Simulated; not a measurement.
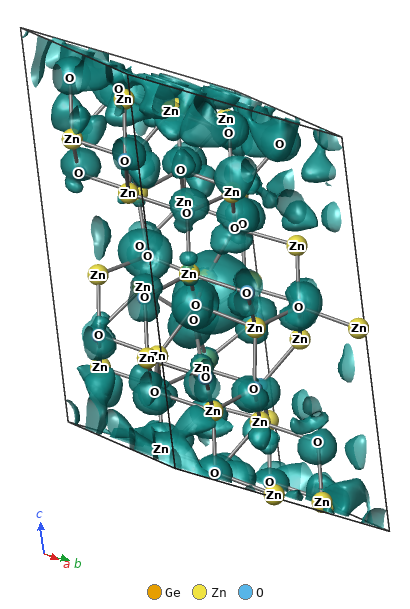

*Ge on a zinc site in ZnO (64-site supercell, relaxed). Density of the Kohn–Sham states between +0.48 and +1.09 eV from the Fermi level (set midway between the highest filled and lowest empty level), scaled to one electron: teal surface at 0.002 1/Å³, in the supercell (defect at the centre) seen slightly off an axis.*

Host space group P4_2/mnm; k mesh 2×2×2, Gaussian smearing of 0.05 eV; spin-polarised. The Ge atom has relaxed 0.4 Å away from where it was put; distances are from its end position. The host cell comes from a database of computed structures, not from a measurement. Periodic copies of the defect are only 8.5 Å apart, so its states may overlap. The defect started at one place with small seeded moments; other sites and spin states weren't tried.

Theory: DFT PBE, scalar-relativistic, plane waves, PAW.

Core electrons are frozen (PAW), so the fields are smoothed inside the atomic spheres.

### Describe this state.

The state is spread over much of the cell: about 15 % lies on the four atoms within 2.0 Å of the site, out of 64.
Shares are sums over atomic cells sized by the Bader volumes.
Projected on a minimal set of atomic orbitals, a measure other than the cells, its character is Zn 4s (50 %), O 2s (20 %) and O 2p (20 %).
The window holds 0.5 one-electron states a cell.
The perfect supercell's gap on this k mesh is 0.8 eV (semilocal functionals narrow gaps, and a coarse mesh can miss the band edges).

Run times: 4 timed runs behind this (inputs of 64 atoms) took 38 s to 19 min of wall time each, on 8 threads of Arm Neoverse N1. Launch command: `dft run input.yaml --threads 8 --pin off --max-ram 16384MiB --backend cpu --events-out ev --progress --plain --runs-dir out`. The machines were shared, and the program was a development build.
